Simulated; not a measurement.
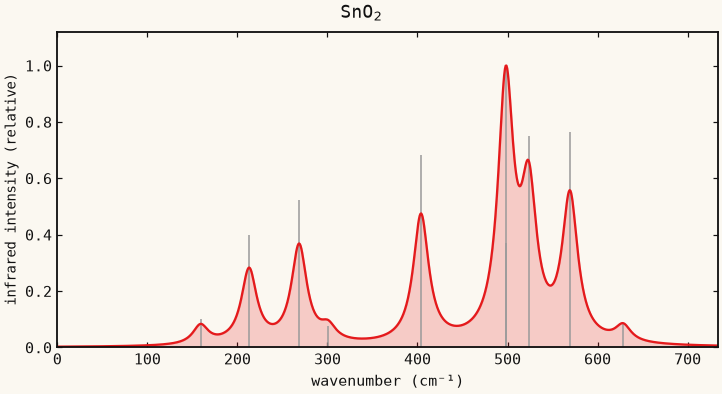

Plotted: infrared spectrum of the zone-centre phonons for SnO₂, space group Pbcn (No. 60). Lines are broadened by Lorentzians of 21 cm⁻¹ full width; the spectrum is scaled to its strongest line. These are zero-field (TO) frequencies; inactive modes don't show.

The given structure:
```xyz
12
Lattice="4.7428 0.0000 0.0000 0.0000 5.7514 0.0000 0.0000 0.0000 5.2485" Properties=species:S:1:pos:R:3 pbc="T T T"
Sn    2.3714    3.8327    3.9364
Sn    0.0000    4.7943    1.3121
Sn    2.3714    1.9186    1.3121
Sn    0.0000    0.9571    3.9364
O     3.4664    3.4829    0.4079
O     1.0951    5.1442    4.8406
O     3.6477    5.1442    3.0322
O     1.2763    3.4829    2.2163
O     3.4664    2.2685    3.0322
O     1.0951    0.6072    2.2163
O     3.6477    0.6072    0.4079
O     1.2763    2.2685    4.8406
```

Method: perturbation theory at the zone centre of a relaxed insulator, optical modes (intensities summed over a level), dielectric tensors and Born charges, a negative frequency is imaginary, spin-unpolarised plane waves. Level: PBEsol.

periodic directions 3; potentials PAW; wave cutoff 420 eV; k mesh 4×4×4.

Which are the strongest infrared lines?

The strongest infrared line is at 497.8 cm⁻¹, followed by 569.3 (77 % of it), 523.5 (75 % of it) and 403.9 (68 % of it).

Limits of the calculation: empty bands loosely converged; response not fully shown to be converged on the k mesh; reference bands not vouched for.

The PBEsol phonon run behind this took 52 s on one NVIDIA H100 GPU, with 2 threads of AMD EPYC 7R13 (Zen 3). The host was shared with other jobs. The program was a development build.
